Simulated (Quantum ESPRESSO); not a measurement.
**HgSe: 7 runs along one coordinate**

System: HgSe (2 atoms in the cell).
Method: Kohn-Sham DFT of a periodic cell, PBE, SSSP 1.3 efficiency PBE, no spin polarisation (Quantum ESPRESSO 7.5).

The 7 runs differ only in the geometry, by an even scaling of the cell at fixed fractional positions. The structure derives from a Materials Project entry.

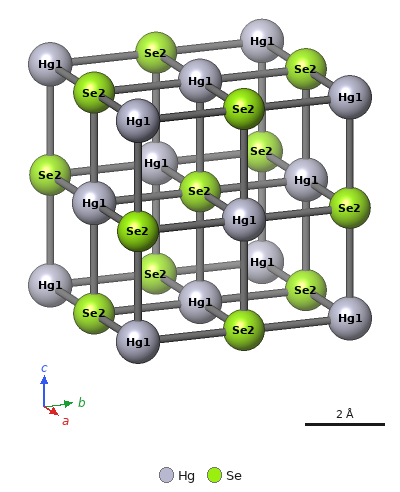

Figure 1. The structure of run 4 (ball-and-stick view of the cell 4 times as large as that of the calculation, set on its symmetry axes, seen slightly off an axis; atoms are numbered from 1 in the order of the input).

### Input file of run 4
```
&CONTROL
  calculation = 'scf'
  prefix = 'pwscf'
  outdir = './tmp'
  pseudo_dir = './pseudo'
  tprnfor = .true.
  tstress = .true.
  disk_io = 'low'
/
&SYSTEM
  ibrav = 0
  nat = 2
  ntyp = 2
  ecutwfc = 60
  ecutrho = 440
  nbnd = 20
  occupations = 'smearing'
  smearing = 'fd'
  degauss = 0.00367493
/
&ELECTRONS
  conv_thr = 4d-10
  electron_maxstep = 120
  mixing_beta = 0.5
/
ATOMIC_SPECIES
Hg   200.5920 Hg_ONCV_PBE-1.0.oncvpsp.upf
Se    78.9710 Se_pbe_v1.uspp.F.UPF
CELL_PARAMETERS angstrom
   0.0000000000    2.9046120000    2.9046120000
   2.9046120000    0.0000000000    2.9046120000
   2.9046120000    2.9046120000    0.0000000000
ATOMIC_POSITIONS crystal
Hg     0.0000000000    0.0000000000    0.0000000000
Se     0.5000000000    0.5000000000    0.5000000000
K_POINTS automatic
8 8 8 0 0 0
```

### File pp_density.in of run 4
```
&INPUTPP
  prefix = 'pwscf'
  outdir = './tmp'
  filplot = 'density.dat'
  plot_num = 0
/
&PLOT
  nfile = 1
  filepp(1) = 'density.dat'
  iflag = 3
  output_format = 6
  fileout = 'density.cube'
/
```

### File pp_potential.in of run 4
```
&INPUTPP
  prefix = 'pwscf'
  outdir = './tmp'
  filplot = 'potential.dat'
  plot_num = 11
/
&PLOT
  nfile = 1
  filepp(1) = 'potential.dat'
  iflag = 3
  output_format = 6
  fileout = 'potential.cube'
/
```

Command:
```bash
OMP_NUM_THREADS=1 mpirun -n 2 pw.x -nk 2 -in pw.in > pw.out
OMP_NUM_THREADS=1 mpirun -n 1 pp.x -in pp_density.in > pp_density.out
OMP_NUM_THREADS=1 mpirun -n 1 pp.x -in pp_potential.in > pp_potential.out
```

Lattice vectors (Å) and fractional positions of run 4:
```
   0.000000    2.904612    2.904612
   2.904612    0.000000    2.904612
   2.904612    2.904612    0.000000
Hg  0.000000  0.000000  0.000000
Se  0.500000  0.500000  0.500000
```

Run 6 has the same physical settings and fractional positions; its lattice vectors (Å) are:
```
   0.000000    2.942835    2.942835
   2.942835    0.000000    2.942835
   2.942835    2.942835    0.000000
```

### Results, with one run withheld

```tsv
run	volume per atom (Å³)	free energy per atom, from the lowest run given (meV)	pressure (GPa)
1	23.035	11.98	3.37
2	23.525	3.83	1.87
3	24.015	0.01	0.54
4	24.506	0.00	−0.63
5	24.996	3.34	−1.66
6	25.486	?	?
7	25.976	18.53	−3.35
```

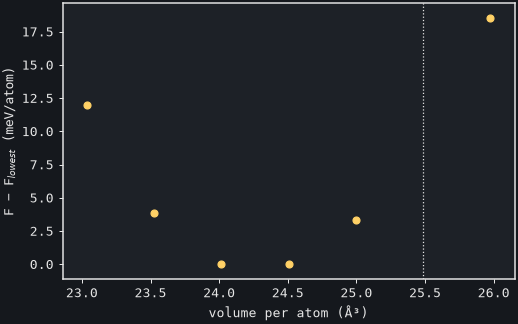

Figure 2. Free energy per atom of the runs given; the dotted line marks run 6.

Estimate the energy of run 6 from the others.

A cubic polynomial in V^(−2/3) (the Birch–Murnaghan form), fitted to the 6 runs given, misses them by under 0.01 meV per atom. With x = V^(−2/3) − 0.11916 Å⁻², it reads F = −0.42495 − 233.22 x + 6.8931e+05 x² + 3.7508e+06 x³ (meV per atom). At run 6 it gives 9.64 meV per atom, and the run itself gives 9.64. The slope of the fit gives a pressure −dF/dV of −2.50 GPa there, and the run prints −2.55 GPa. The two needn't agree exactly: the fit is approximate, and the printed stress carries an error of its own. The fit has its minimum at 24.259 Å³ per atom, where V d²F/dV² gives 57.8 GPa: the bulk modulus at this level, since symmetry fixes the shape and the positions.

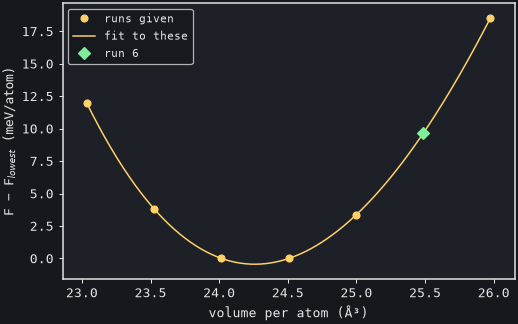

Figure 3. The fit and the withheld run.

### Some lines of the output (run 6)
```
[...]
     number of k points=    29  Fermi-Dirac smearing, width (Ry)=  0.0037
     total energy              =    -353.72627146 Ry
     total energy              =    -353.74870046 Ry
     total energy              =    -353.75104847 Ry
     total energy              =    -353.75114655 Ry
     total energy              =    -353.75117043 Ry
     total energy              =    -353.75117133 Ry
     total energy              =    -353.75117157 Ry
     total energy              =    -353.75117161 Ry
     the Fermi energy is     8.9645 ev
!    total energy              =    -353.75117161 Ry
     The total energy is F=E-TS. E is the sum of the following terms:
     Computing stress (Cartesian axis) and pressure
          total   stress  (Ry/bohr**3)                   (kbar)     P=      -25.55
```

Notes: Spin–orbit coupling is left out, which matters for Hg.

Run times: 7 timed runs behind this (PBE single point; inputs of 2 atoms) took 16 to 24 s of wall time each (median 20 s), on 2 MPI ranks of Intel Xeon Platinum 8488C (Sapphire Rapids). The hosts were shared with other jobs, which can slow a run.
